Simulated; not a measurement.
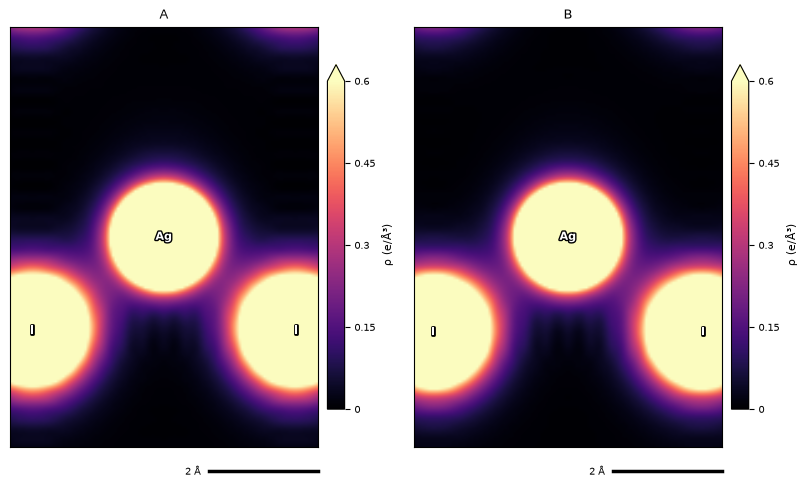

AgI. The valence electron density of two cells that differ in size, on the (010) plane of each (indices in the axes of the calculation cell), at one length scale and on one colour scale; one has 40.9 and the other 43.4 Å³ an atom.

Computed with DFT PBE, scalar-relativistic, plane waves, PAW.

The larger cell:

```
Ag I
1.0
     4.96598    0.00000    0.00000
     0.00000    4.96598    0.00000
     0.00000    0.00000    7.03190
Ag I
2 2
Cartesian
  2.4830 0.0000 1.7580
  0.0000 2.4830 5.2739
  0.0000 0.0000 0.0000
  2.4830 2.4830 3.5159
```

The smaller cell: a = 4.872 Å, b = 4.872 Å, c = 6.899 Å, α = 90.00°, β = 90.00°, γ = 90.00°.

Question: Which is the denser cell? Describe the effect of the change.

Answer: Panel A is the smaller cell, by 6 % in volume. From the larger cell to the smaller, Ag–I goes from 3.04 to 2.98 Å, and the density at its midpoint from 0.23 to 0.25 e/Å³; the pressure goes from −2.9 to −2.2 GPa.

Cost: of two timed runs behind this (PBE single point; inputs of 4 atoms), the shorter took 8.7 s of wall time and the longer 11 s, on one thread (processor not recorded). The program was a development build.
